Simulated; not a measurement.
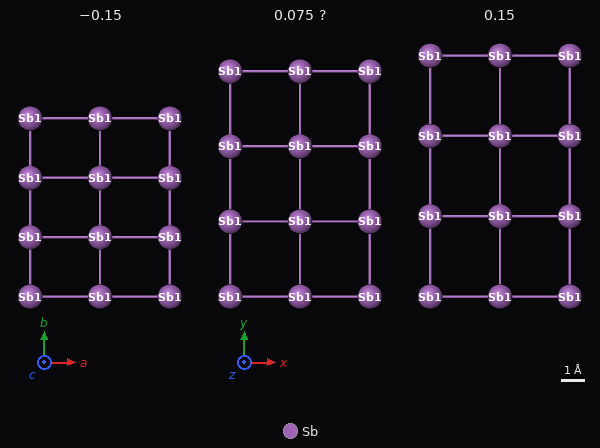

Energy scan for crystalline Sb (Pm-3m), in which the cell is strained along y alone, with the atoms kept at their fractional coordinates. x, y and z are the Cartesian axes of the input. A ball-and-stick model of the cell of the calculation, repeated 2 × 3 × 2 with one cell outlined, seen along the c axis.

Method: DFT r2SCAN, scalar-relativistic, plane waves, PAW. Set-up: plane-wave cutoff 500 eV; k-point mesh 16 × 16 × 16; occupations gaussian; smearing width 0.15 eV; no spin polarisation. Energies (free energies at the smearing named) are counted from the cell as listed in its source, which wasn't relaxed.

```
 strain  ΔE (meV/atom)
−0.1500            332
−0.1125            122
−0.0750             19
−0.0375            −12
 0.0000              0
 0.0375             40
 0.0750              ?
 0.1125            166
 0.1312            202
 0.1500            239
```

Fill in the missing row.

Answer. A straight line between the two neighbours gives 103 meV/atom. A cubic through the four nearest rows (0.0000, 0.0375, 0.1125, 0.1312) gives, with Lagrange weights, (−0.1428)(0) + (0.5998)(40) + (1.0018)(166) + (−0.4588)(202) = 98 meV/atom. The calculation gives 97 meV/atom, so the cubic is 1 meV/atom too high and the straight line 6 meV/atom too high, as the curve bends upwards here.

The whole profile:

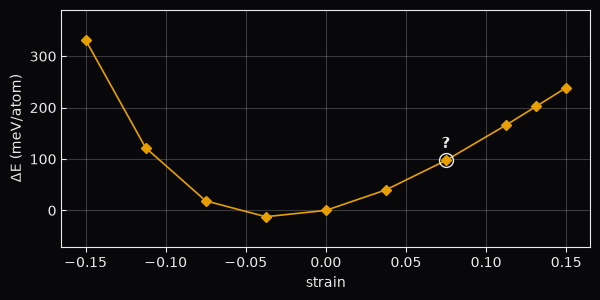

Time and hardware: 10 of the runs behind this (r2SCAN single point) took 7.1 to 9.6 s of wall time each (median 8.4 s), on one thread of Arm Neoverse V1 (where recorded). Launch command of the longest: `dft run input.yaml --threads 1 --pin off --max-ram 1228MiB --backend cpu --events-out ev --progress --plain --runs-dir out`. Some hosts were shared, and the program was a development build.
